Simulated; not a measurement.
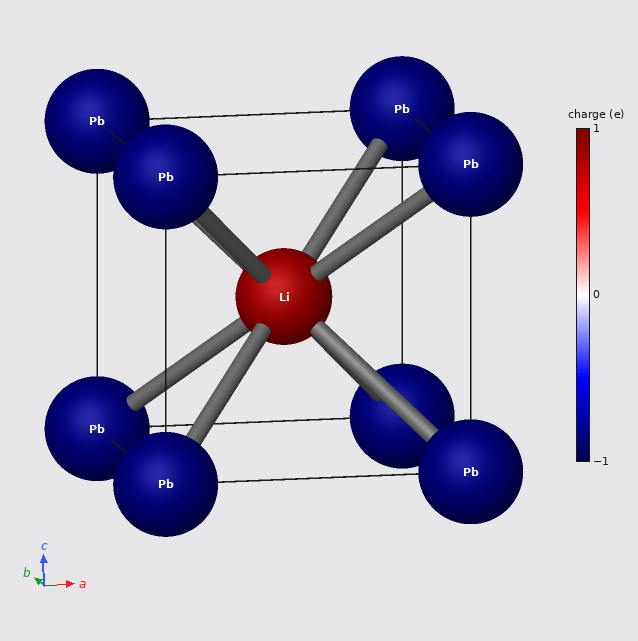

Shown here is a ball-and-stick view of the crystal, taken slightly off an axis. Atoms at the boundary of the simulation cell (the box) are drawn once for each face, edge or corner they touch. The atoms of this LiPb cell are coloured by their Bader charge.

Setup: DFT PBE, scalar-relativistic, plane waves, PAW; plane waves to 420 eV, 12×12×12 k-mesh, Gaussian smearing of 0.1 eV, no spin polarisation.

Question: Give the charges by element.

Answer: Most positive: Li; most negative: Pb. Charges: about Li +0.8 e; Pb -0.8 e.

The initial geometry was a structure as deposited in the Crystallography Open Database. Earlier steps of the study may have refined or changed the cell and positions. It was run through an electronic-structure code as a DFT input.

Run time: a run of the PBE single point behind this (2 atoms in its input) needed 12 s of wall time on one thread of AMD EPYC 9R45 (Zen 5), with a peak memory of 0.53 GiB. The host was shared, so the time is rough. The program was a development build.
